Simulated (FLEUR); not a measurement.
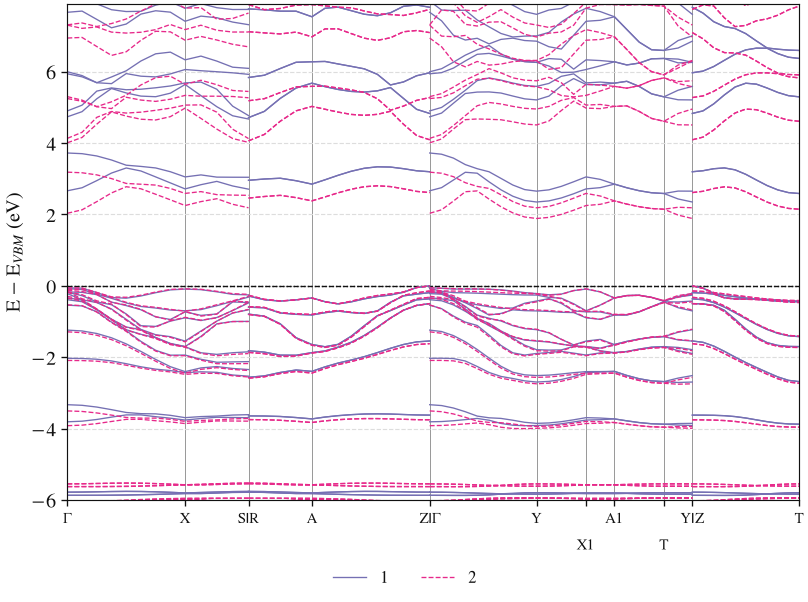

Band structures of HgI$_{2}$, space group Cmc2_1, 6 atoms in the primitive cell (a = 4.40 Å, b = 4.40 Å, c = 13.94 Å, α = 90.00°, β = 90.00°, γ = 114.85°), by two methods on the same cell. Each is counted from its own valence-band top.

> Which curve is which? The methods: LDA, r2SCAN.

1 is r2SCAN; 2 is LDA. r2SCAN gives a gap of 2.35 eV along the path and LDA gives a gap of 1.89 eV along the path.

Settings. r2SCAN: all-electron, no spin polarisation, no spin-orbit coupling, 7×7×2 k mesh, Fermi-Dirac smearing of 0.05 eV (FLEUR MaX-R8.1 (later development tree)). LDA: all-electron, no spin polarisation, no spin-orbit coupling, 7×7×2 k mesh, Fermi-Dirac smearing of 0.05 eV (FLEUR).

In reduced coordinates of the cell that was run, X is (0.352, 0.352, 0), S is (0, 0.5, 0), R is (0, 0.5, 0.5), A is (0.352, 0.352, 0.5), Z is (0, 0, 0.5), Y is (−0.5, 0.5, 0), X1 is (−0.352, 0.648, 0), A1 is (−0.352, 0.648, 0.5) and T is (−0.5, 0.5, 0.5). Spin-orbit coupling is left out, which matters for Hg and I. LDA, GGA and most meta-GGA functionals understate gaps. The usual form of HgI2 is red tetragonal. r2SCAN: the meta-GGA is that of a development version, with a GGA for the radial functions and cores and without core tails.

Wall-clock times with 6 atoms in the input: LDA band structure, 40 min on 4 MPI ranks of Arm Neoverse V1; r2SCAN band structure, 46 min on 4 MPI ranks of Arm Neoverse V2. Launch command: `inpgen -f crystal.txt -profile fastHighL; mpirun -n 4 fleur_MPI -pe_per_kpt 1; mpirun -n 4 fleur_MPI -pe_per_kpt 1 (bands)`. The times give a sense of scale, and aren't a controlled comparison. The hosts were shared with other jobs.
